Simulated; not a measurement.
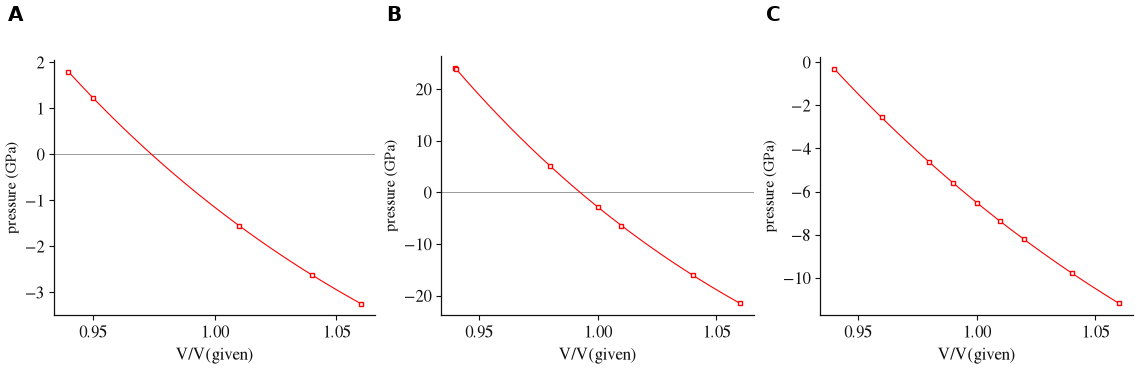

Each panel shows the pressure against V/V(given) for one of these solids: BaS, Fm-3m (No. 225), 32.6 Å³/atom; Ir, Fm-3m (No. 225), 14.1 Å³/atom; Ti, Im-3m (No. 229), 17.7 Å³/atom.

Computed with an electronic-structure code: periodic Kohn-Sham DFT of a crystal at fixed atoms, scaled to the stated factor times the given cell; pressure positive in compression. Level: PBEsol.

Which panel belongs to which solid?

Answer. A is BaS (pressure from −3.248 GPa to 1.793 GPa); B is Ir (pressure from −21.5 GPa to 24.1 GPa); C is Ti (pressure from −11.2 GPa to −0.3 GPa).

For BaS, limits of the calculation: no spin-orbit coupling on heavy atoms.

For Ir, limits of the calculation: no spin-orbit coupling on heavy atoms.

For Ti, limits of the calculation: the volumes run don't bracket the minimum of the energy, so any equilibrium value is extrapolated.

Cost: 21 timed runs behind this needed 4 to 9.4 s of wall time each (median 5 s), on one thread of various Arm Neoverse and Intel Xeon processors. The hosts were shared, and the program was a development build.
